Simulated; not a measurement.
**AgBr: geometry relaxation**

The run: geometry relaxation of AgBr (2 atoms in the cell). Method and program: DFT, PBE, PAW with the program's default frozen-core files, scalar-relativistic, no spin polarisation.

The structure derives from an entry of the Crystallography Open Database. Its volume is 0.90 times that of the source entry. It belongs to a series of runs on one base structure; here: atoms relaxed at 0.9 of the volume. Figures and captions count atoms from 1; the log counts them from 0 in places.

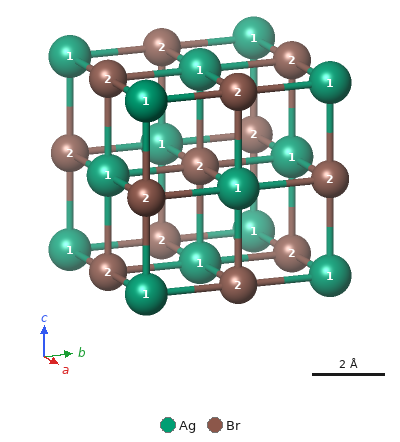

*The input geometry (ball-and-stick view of the cell 4 times as large as that of the calculation, set on its symmetry axes, seen slightly off an axis; atoms are numbered from 1 in the order of the input).*

Near neighbours in the crystal (not all of them lie inside the picture): Ag has 6 Br at 2.77 Å; Br has 6 Ag at 2.77 Å.

Input:
```yaml
crystal:
  lattice:
    - [0.0, 2.7710993572, 2.7710993572]
    - [2.7710993572, 0.0, 2.7710993572]
    - [2.7710993572, 2.7710993572, 0.0]
  atoms:
    - { symbol: Ag, position: [0.0, 0.0, 0.0] }
    - { symbol: Br, position: [0.5, 0.5, 0.5] }
kpoints:
  mp_grid: { grid: [9, 9, 9] }
scf:
  occupations: { method: fermi_dirac, width: 0.03 }
hamiltonian:
  xc: pbe
  pseudopotentials: { kind: paw }
output:
  forces: true
  stress: true
relax:
  f_tol: 0.01
  max_steps: 30
```

Machine: 1 thread of Intel Xeon (Sapphire Rapids), 16 GiB of memory available, shared host.

Command:
```bash
dft run input.yaml --threads 1 --pin off --max-ram 2048MiB --backend cpu --events-out ev --progress --plain --runs-dir out
```

The program's output:
```
Warning: output.stress: scf.convergence.dr2_threshold = 1e-7 eV (the SCF's general default) is looser than the 2e-10 eV advised for a printed stress (1e-10 eV for each atom of the cell: 2). What an SCF threshold leaves in a stress goes as its square root, and in the free energy as the threshold itself, and one threshold admits the most on a small cell: of the crystals measured, under no hybrid functional and no lock of the moments, on runs that ended without the residual-converged pass, on stresses that held no estimate of that error, the worst erred by over 100 MPa in a component at 1e-7 eV an atom and by under 5 at 1e-10. Every solve of this run answers to scf.convergence.dr2_threshold, and the tensor of one is reported: a single SCF on the reported geometry and on this run's grids (its basis.xc_grid and basis.ecutrho_ratio typed), with scf.convergence.dr2_threshold at 2e-10 eV or tighter, prints it and tightens no other solve. Else set scf.convergence.dr2_threshold to 2e-10 eV or tighter. The threshold is an SCF's pass mark: one that does not reach it within its budget of iterations ends unconverged, or closes short of it on a stop that the run arms, and scf.convergence.dr2_threshold's page says what that costs each kind of run
Engine: dft, x86_64-unknown-linux-gnu
Pseudopotentials: kind: paw
Pseudopotential: Ag, paw, valence charge 19, recommended cutoff 420 eV (normal), Ag.paw
Pseudopotential: Br, paw, valence charge 7, recommended cutoff 420 eV (normal), Br.paw
Functional definition: PBE
  parameter kappa = 0.804
  parameter beta = 0.06672455060314922
  exchange = pbe_x(kappa = kappa, mu = beta*pi^2/3)
  correlation = pbe_c(beta = beta)
Crystal: 2 atoms, lattice volume = 42.558 Å³
Basis set: ecut = 420 eV, 869 PW (Γ), exchange–correlation on 54×54×54 points (8 copies of the dense FFT grid, shifted against one another)
Bands: 17, of which v1, the nominal top of the filled ones, is band 13 counted from 1 (12 counted from 0)
Symmetry: 48 space group operations
Space group: Fm-3m (ITA 225), of the structure as read, at distance tolerance 3.5e-5 Å
k-points: 35 of 729
Non-local potential: Ag, projectors of the file, l = 0: 3, l = 1: 2, l = 2: 2, l = 3: 1
Non-local potential: Br, projectors of the file, l = 0: 2, l = 1: 2, l = 2: 2
PAW form: soft (Blöchl's): semilocal exchange-correlation on the pseudo side does not see the compensation charge
PAW one-centre angular grid: Ag, 590 points (default); XC on 64 Gauss nodes
PAW one-centre angular grid: Br, 110 points (default); XC on 64 Gauss nodes
Initial density: superposition of atomic densities (neutral atoms: chi_scale 0, normalization atom), corrected by the library's trained network
Initial wavefunctions: pseudopotential atomic-orbital guess
Functional: x = pbe(κ = 0.804, μ = 0.2195149727645171), c = pbe(β = 0.06672455060314922)
SCF iter   1: F=—  HF=-10374.185927 eV  |F-HF|=—  |Δ(HF+E_count)|=         —  Δρ=6.82e-4  dr2=2.10e-4  ethr=1.77e-3  ⟨swp⟩=5.1  Hψ=2926  notcnv=0
preconditioner: auto → none  [insulator: Δε(μ)=0.730 eV  Ē_g=11.132 eV  σ=0.030 eV  W_gap=1.00  n_scr=14 (ndim 8)  ℏωp=24.1 eV  f_vac=0.009  D(μ)=0.00/eV (n_scr^D=0)  ε∞_Penn≈5.7]
SCF iter   2: F=—  HF=-10374.187671 eV  |F-HF|=—  |Δ(HF+E_count)|=   1.74e-3  Δρ=3.25e-4  dr2=2.42e-5  ethr=8.09e-7  ⟨swp⟩=3.0  Hψ=1667  notcnv=0
SCF iter   3: F=—  HF=-10374.187707 eV  |F-HF|=—  |Δ(HF+E_count)|=   3.69e-5  Δρ=2.07e-4  dr2=1.39e-5  ethr=9.32e-8  ⟨swp⟩=2.0  Hψ=1047  notcnv=0
SCF iter   4: F=—  HF=-10374.187706 eV  |F-HF|=—  |Δ(HF+E_count)|=   1.68e-6  Δρ=7.25e-5  dr2=5.49e-7  ethr=5.34e-8  ⟨swp⟩=2.4  Hψ=902  notcnv=0
SCF iter   5: F=—  HF=-10374.187709 eV  |F-HF|=—  |Δ(HF+E_count)|=   2.86e-6  Δρ=1.76e-5  dr2=1.17e-7  ethr=2.11e-9  ⟨swp⟩=2.0  Hψ=1042  notcnv=0
SCF iter   6: F=-10374.187709 eV  HF=-10374.187709 eV  |F-HF|=1.16e-9  |Δ(HF+E_count)|=   1.81e-8  Δρ=4.18e-6  dr2=6.11e-9  ethr=3.85e-10  ⟨swp⟩=4.0  Hψ=1959  notcnv=0
SCF 1 converged in 6 iterations: F = -10374.187709 eV  dr2 = 6.11e-9
  greatest PAW one-centre occupation: 1.000 electrons in one spin orbital (limit 2), on the Ag atom at site 0 (counted from 0), in its partial waves of l = 0
relax step   1: F+E_penalty+E_count = -10374.18770860 eV  Δ(F+E_penalty+E_count) = +0.000e0 eV  max|allowed force component| = 1.630e-29 eV/Å  Δτ_max = 0.0000 Å  (6 SCF iters, accepted)
```

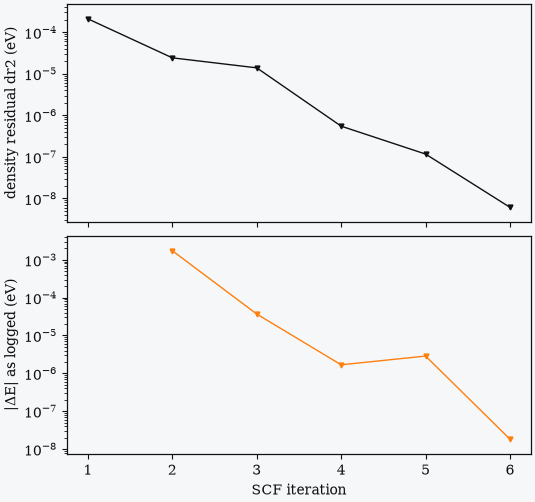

*Convergence of the self-consistent field: density residual dr2 and size of the energy change against the SCF iteration.*

The residual falls at every step.

```
SCF converged after 6 iterations
Free energy (F): -10374.187709 eV
Harris-Foulkes:  -10374.187709 eV  (|F-HF|=1.16e-9)
Internal energy: -10374.187709 eV  (E = F + TS)
E sigma→0 (E₀):  -10374.187709 eV
Entropy (-TS):   -0.000000 eV (-0.000 meV/atom)
Fermi energy:    10.456839 eV
--- Per-component energies (eV) ---
  E_band       = -324.988223
  E_kinetic    = 664.060748
  E_local      = -3168.418174  (includes V_loc(G=0)·N_el)
  E_nonlocal   = 153.895537
  E_hartree    = 1395.578954
  E_xc         = -448.833219
  E_vxc        = -337.842758  (∫ρ·V_xc dr)
  E_paw        = -6151.882090  (= ΣΔE_a)
  E_vpaw       = -427.846980  (= ΣTr[D̂ρ^β])
  E_aug_tail   = 0.000319  (compensation charges beyond the density's cutoff)
  E_ewald      = -2818.589782
  E_smearing   = -0.000000  (= −TS)
  E_closure    = -0.000000  (closes the sum)
  Σ components = -10374.187709   (vs F -10374.187709, Δ=0.00e0)
--- Forces (eV/Å), atoms counted from 1 ---
  atom   1  Ag     0.00000000    -0.00000000    -0.00000000
  atom   2  Br    -0.00000000     0.00000000    -0.00000000
  max |Σ_I F_I| component: 1.16e-29 eV/Å
--- Stress (GPa, compression-positive) ---
        9.306439       0.000000       0.000000
        0.000000       9.306439      -0.000000
        0.000000       0.000000       9.306439
  P = ⅓ Tr σ = 9.3064 GPa (93.064 kbar)
--- Relaxed structure (1 steps of the walk, 1 accepted, 0 SCFs on fresh bases) ---
  F+E_penalty+E_count = -10374.18770860 eV   max|allowed force component| = 1.630e-29 eV/Å
  atoms:
    - { symbol: Ag, position: [0.0, 0.0, 0.0] }
    - { symbol: Br, position: [0.5000000000000001, 0.5000000000000001, 0.5000000000000001] }
```

Results in brief:

- outcome: converged
- space group (tolerance 0.01 Å): Fm-3m (225)
- electrons treated: 26
- free energy: −10374.1877 eV
- Fermi energy: 10.457 eV
- pressure: 9.31 GPa
- final volume: 42.56 Å³
- largest force (length of the vector): under 0.001 eV/Å
- wall time: 1.1 s
- peak memory: 0.37 GiB

Notes:

The input already met the tolerances, so nothing moved. The program warns: the SCF threshold is looser than advised for the printed stress. The cell is under a pressure of 9.3 GPa at this level, so it is not at its volume of zero pressure.

The program warns: the SCF threshold is looser than advised for the printed stress. The cell is under a pressure of 9.3 GPa at this level, so it is not at its volume of zero pressure.
